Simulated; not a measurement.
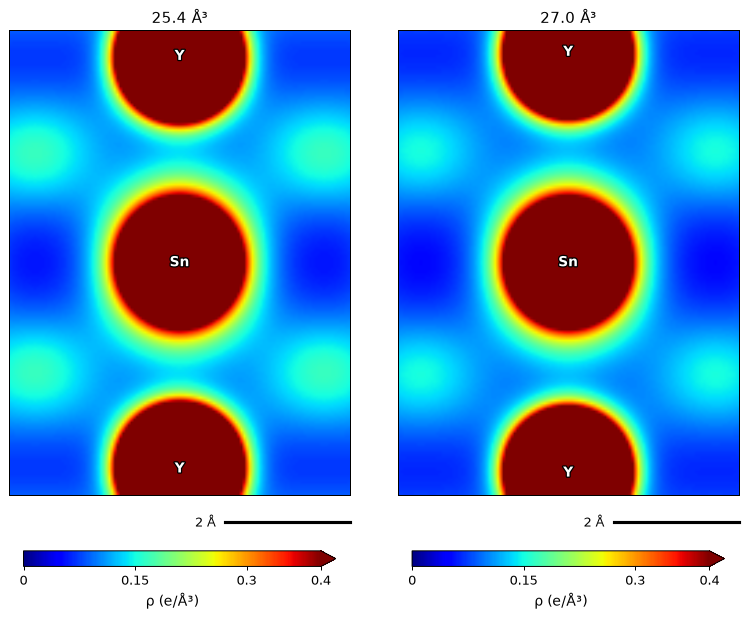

YSn₃. The valence electron density of cells scaled evenly to different volumes (given per atom above each panel), on the (101) plane of each (indices in the axes of the cell below), at one length scale and on one colour scale.

A structure from a database of computed crystals, not necessarily the ambient phase.

The calculation used Kohn-Sham DFT of a periodic cell, PBEsol, built-in PAW.

The density is the valence pseudo-density of a PAW calculation; it isn't the true density close to the nuclei.

The largest cell:

```
Sn Y
1.0
     4.76218    0.00000    0.00000
     0.00000    4.76218    0.00000
     0.00000    0.00000    4.76218
Sn Y
3 1
Direct
  0.00000 0.50000 0.50000
  0.50000 0.00000 0.50000
  0.50000 0.50000 0.00000
  0.00000 0.00000 0.00000
```

| volume (Å³/atom) | Y–Sn contact in the plane (Å) | ρ at its midpoint (e/Å³) | pressure (GPa) | 
| --- | --- | --- | --- |
| 25.44 | 3.301 | 0.146 | −0.8 | 
| 26.48 | 3.346 | ? | ? | 
| 27.00 | 3.367 | 0.134 | −3.9 | 

### What values belong in the row with question marks?

Over the known rows ln ρ falls by 1.30 per Å of Y–Sn distance (the line through the two), which gives 0.138 e/Å³ at 3.346 Å; the calculation gives 0.138 e/Å³. For the pressure, a straight line in volume between the neighbouring rows gives −2.9 GPa; the calculation gives −3.0.

Run times: 3 timed runs behind this (PBEsol single point; inputs of 4 atoms) needed 2.9 to 3 s of wall time each, on one thread of Intel Xeon at 2.3 GHz. Launch command: `dft run input.yaml --threads 1 --pin off --max-ram 3584MiB --backend cpu --events-out ev --progress --plain --runs-dir out`. The hosts were shared with other jobs. The program was a development build.
